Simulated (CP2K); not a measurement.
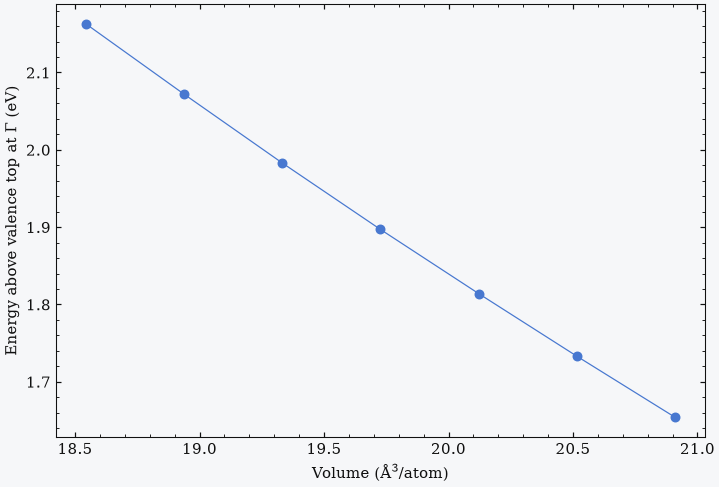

Lowest conduction level at Γ, counted from the valence-band top at Γ.

System: zincblende ZnS, space group F-43m (No. 216), 2 atoms in the primitive cell. The cell is scaled uniformly. Level of theory: PBEsol, POTENTIAL_UZH Zn GTH-PBE-q12, S GTH-PBE-q6; TZVP-MOLOPT-PBE-GTH basis, no spin polarisation, no spin-orbit coupling, 9×9×9 k mesh; code CP2K 2026.2.

How does this level move from 18.54 Å³/atom to 20.91 Å³/atom?

Answer. Γ falls by 0.51 eV.

What is the deformation potential dE/d ln V?

Answer. A straight line against ln V has a slope of −4.2 eV at Γ.

The values:
```
       volume  Γ (eV)
18.54 Å³/atom    2.16
18.94 Å³/atom    2.07
19.33 Å³/atom    1.98
19.73 Å³/atom    1.90
20.12 Å³/atom    1.81
20.52 Å³/atom    1.73
20.91 Å³/atom    1.65
```

The potentials were made for another functional. The basis of atomic orbitals isn't converged, which shifts gaps and empty levels. LDA, GGA and most meta-GGA functionals understate gaps.

Wall times with 2 atoms in the input: PBEsol single point (6 runs), 33 to 44 s each on one thread of Intel Xeon 6975P-C (Granite Rapids); PBEsol band structure, 48 s on 2 threads of Arm Neoverse V1. The times give a sense of scale, and aren't a controlled comparison. The hosts were shared with other jobs, which can slow a run.
